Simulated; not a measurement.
Cu2O: several calculations on one system

**1. Relaxation**

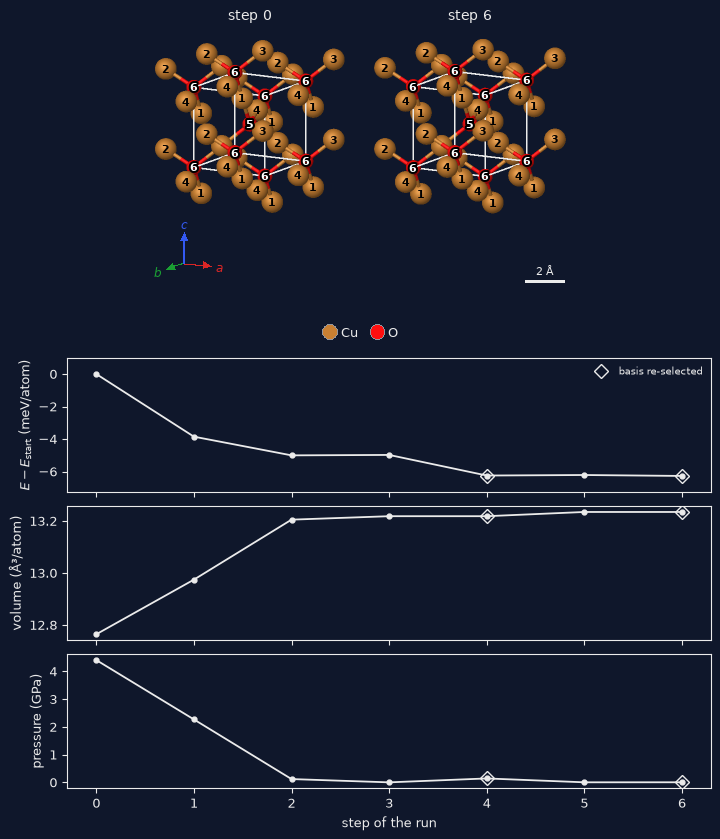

First and last geometry of a relaxation of a crystal of Cu2O (set up in Pn-3m), with the history of the run. The picture is a ball-and-stick view of the cell of the calculation, seen from a free direction.

Computed with DFT PBE, scalar-relativistic, plane waves, PAW. Set-up: plane-wave cutoff 420 eV; k-point mesh 8 × 8 × 8; occupations gaussian; smearing width 0.02 eV; no spin polarisation; cell and atoms relaxed; force threshold 0.005 eV/Å; at most 80 steps.

**Did the run converge, and what did it change?**

It converged. No atom moves by more than 0.005 Å relative to the cell. Cell: a = b = c 4.247 → 4.298 Å (+1.2 %). Volume +3.7 %. Some distances before and after: Cu1–O5 1.839 → 1.861 Å. The space group stays Pn-3m (No. 224). Over 4 accepted moves (6 points after the start) the energy falls by 6.3 meV per atom. All forces vanish by symmetry, so only the cell relaxes. Pressure: 4.41 GPa at the start and 0.01 GPa at the end. At 2 points the geometry stayed and the basis and grid were re-selected for the new cell (energy shift of 1.3 meV per atom at most each time). Cost: 8.8 s on 8 threads of Arm Neoverse V2, on a shared host, peak memory 0.56 GiB.

**2. Relaxation**

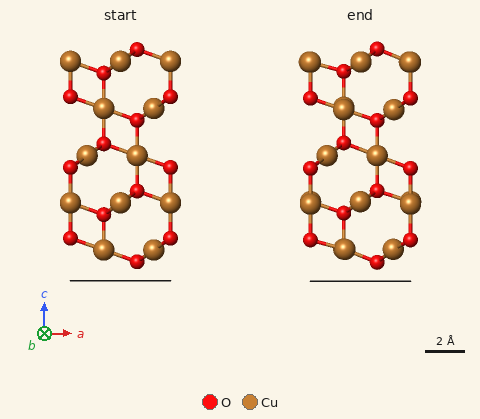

The structure of a slab of composition Cu₂O (cut from the Pn-3m phase) before (left) and after (right) a relaxation, at one scale.

A ball-and-stick model of the cell of the calculation, outlined in the plane, without the vacuum, seen along the b axis.

Case: (1 1 1) slab, atoms relaxed. The slab is the (1 1 1) face of Cu2O.

Method: DFT PBE, scalar-relativistic, plane waves, PAW. (plane-wave cutoff 420 eV; k-point mesh 6 × 6 × 1; occupations gaussian; smearing width 0.05 eV; no spin polarisation; dipole correction; atoms relaxed in a fixed cell; force threshold 0.02 eV/Å; at most 60 steps)

### Summarise the run.

The largest moves relative to the layer's centre, 0.092 Å, are those of O atoms. By element the largest moves are O 0.092 Å, Cu 0.067 Å. The cell stays as it was. Among the contacts that change: Cu–O 1.861 → 1.896 Å, Cu–O 1.861 → 1.830 Å, Cu–O 1.861 → 1.852 Å. Bond angles that change, for instance: O–Cu–O 180.0° → 173.3°, Cu–O–Cu 109.5° → 105.2°, Cu–O–Cu 109.5° → 113.4°. After 3 geometry steps the energy has fallen by 0.198 eV per cell of the calculation. The largest force component goes from 0.71 to 0.0038 eV/Å. Cost: 2.7 min on 8 threads of Arm Neoverse V2 (shared host), peak memory 5.9 GiB.

**3. A change**

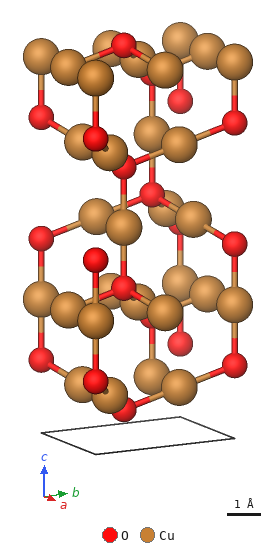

This is a (1 1 1) slab of Cu₂O as cut from the relaxed bulk. A ball-and-stick model of the cell of the calculation, outlined in the plane, without the vacuum, seen slightly off an axis.

Theory: DFT PBE, scalar-relativistic, plane waves, PAW. Settings: plane-wave cutoff 420 eV; occupations gaussian; no spin polarisation. The k-mesh is chosen for each cell (8×8×8, 6×6×1). Smearing widths differ between the runs.

The variant: The atoms of the slab are relaxed at the bulk's in-plane cell.

What is the effect?

The surface energy (mean of the two faces) falls from 0.81 to 0.76 J/m². The top spacing, between the O and Cu4 planes, goes from 0.62 to 0.69 Å (+10.7 %), the bottom one (O to Cu4) from 0.62 to 0.69 Å (+10.7 %). The lattice vectors keep their values. The largest moves relative to the layer's centre, 0.092 Å, are those of O atoms. Largest moves by element: O 0.092 Å, Cu 0.067 Å. Near-neighbour distances before and after: Cu–O 1.861 → 1.830 to 1.896 Å.

The changed structure in the same view:

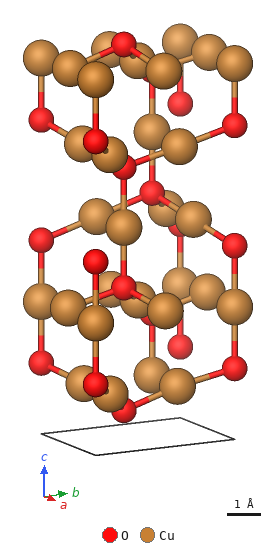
